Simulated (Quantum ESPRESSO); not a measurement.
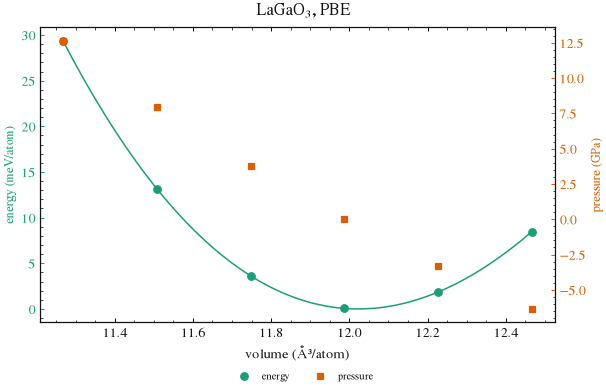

How it was computed, with Quantum ESPRESSO 7.5: plane-wave DFT, no spin polarisation; energies at scaled volumes of the given cell, shape and fractions fixed, counted from the fit's minimum, third-order Birch-Murnaghan fit. Level: PBE.

- k mesh: 7×7×7
- occupations: Fermi–Dirac
- smearing width: 0.05 eV
- potentials: SSSP 1.3 efficiency PBE
- wave cutoff: 952.4 eV
- density cutoff: 7619 eV

Cell as given: a = 3.913 Å, b = 3.913 Å, c = 3.913 Å, α = 90.00°, β = 90.00°, γ = 90.00°; 5 atoms.

**Figure.** Energy and pressure against volume for LaGaO₃, space group Pm-3m (No. 221).

A third-order Birch–Murnaghan fit gives V0 = 12.02 Å³/atom, B0 = 177 GPa and B′ = 4.4. The energy is 29.35 meV/atom at volume 11.27 Å³/atom and 8.46 meV/atom at 12.47 Å³/atom; the lowest computed point is at volume 11.99 Å³/atom (0.06 meV/atom), and no other minimum shows among the points. The pressure falls from 12.63 GPa at volume 11.27 Å³/atom to −6.35 GPa at 12.47 Å³/atom, and changes sign near 11.99 Å³/atom.

Time and hardware: the PBE equation of state behind this (5 atoms in its input) needed 19 min of wall time on one thread of Arm Neoverse V2. The command was `OMP_NUM_THREADS=1 pw.x -in pw.in > pw.out`. The host was shared with other jobs, which can slow a run.
